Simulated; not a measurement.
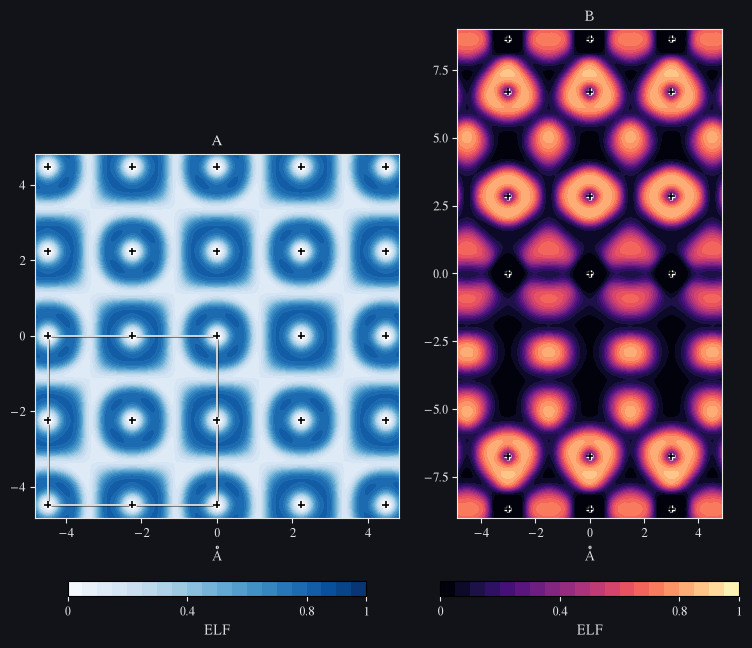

The ELF of 2 systems, each on a plane through atoms (crosses mark nuclei in the plane).

The calculation used DFT PBEsol, scalar-relativistic, plane waves, PAW.

System 1: Al$_{2}$O$_{3}$, the (100) plane of the conventional cell. Space group R3m; a structure from a database of computed crystals, not necessarily the ambient phase.

```xyz
15
Lattice="3.0157 0.0000 0.0000 -1.5078 2.6117 0.0000 0.0000 0.0000 17.3232" Properties=species:S:1:pos:R:3 pbc="T T T"
Al    1.5079    0.8705    2.4322
Al    0.0000    1.7411    8.2065
Al    0.0000    0.0000   13.9809
Al    0.0000    0.0000    5.3132
Al    1.5079    0.8705   11.0877
Al    0.0000    1.7411   16.8621
O     1.5079    0.8705    5.2858
O     0.0000    1.7411   11.0602
O     0.0000    0.0000   16.8347
O     0.0000    1.7411    1.4647
O     0.0000    0.0000    7.2390
O     1.5079    0.8705   13.0136
O     0.0000    0.0000    3.3527
O     1.5079    0.8705    9.1273
O     0.0000    1.7411   14.9016
```

System 2: ZrN, the (100) plane of the conventional cell. Space group Fm-3m; computed pressure about 15 GPa in this cell; computed without spin polarisation.

```
CELL_PARAMETERS angstrom
4.47756 0.00000 0.00000
0.00000 4.47756 0.00000
0.00000 0.00000 4.47756
ATOMIC_POSITIONS crystal
Zr 0.00000 0.00000 0.00000
Zr 0.50000 0.50000 0.00000
Zr 0.50000 0.00000 0.50000
Zr 0.00000 0.50000 0.50000
N 0.50000 0.00000 0.00000
N 0.00000 0.50000 0.00000
N 0.00000 0.00000 0.50000
N 0.50000 0.50000 0.50000
```

> Match each panel to its system.

Panel A is system 2, ZrN: the plane holds Zr and N. Zr–N (2.24 Å): the ELF peaks at about 0.80 in the valence shell of N, 0.6 Å from its nucleus, and drops to about 0.15 between the two atoms; no shared electron pair shows on this line. Panel B is system 1, Al$_{2}$O$_{3}$: the plane holds Al and O. Al–O (1.93 Å): the ELF peaks at about 0.85 in the valence shell of O, 0.7 Å from its nucleus, and is about 0.80 at the midpoint.

Of two timed runs behind this (PBEsol cell relaxation; inputs of 2 to 5 atoms), the shorter took 10 s of wall time and the longer 41 s, on one thread of AMD EPYC 9R45 (Zen 5). Launch command of the longer: `dft run input.yaml --threads 1 --pin off --max-ram 2560MiB --backend cpu --events-out ev --progress --plain --runs-dir out`. The hosts were shared, and the program was a development build.
